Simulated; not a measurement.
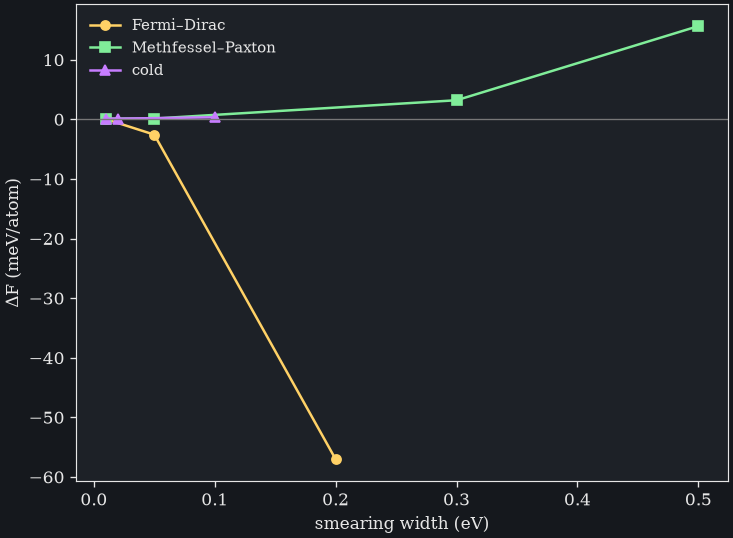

Free energy against smearing width for several smearing schemes.
- system: AlNi₃ (Fm-3m, 4 atoms in the cell)
- method: unnamed code, DFT PBE, scalar-relativistic, plane waves, PAW; cutoff 420 eV, 14×14×14 k-mesh, no spin polarisation
ΔF is counted from the tetrahedron result.

**How far does each scheme shift the free energy at its largest width?**

Fermi–Dirac smearing: −57 meV/atom at 0.2 eV. Methfessel–Paxton smearing: 16 meV/atom at 0.5 eV. Cold smearing: within 1 meV/atom of zero at 0.1 eV. Plain smearing lowers the free energy by a term of second order in the width; Methfessel–Paxton and cold smearing are built to cancel that term.

Timing: 11 timed runs behind this (PBE single point) took 6.5 to 8.8 s of wall time each (median 7.2 s), on one thread of Intel Xeon at 2.7 GHz. Shared hosts; development build.
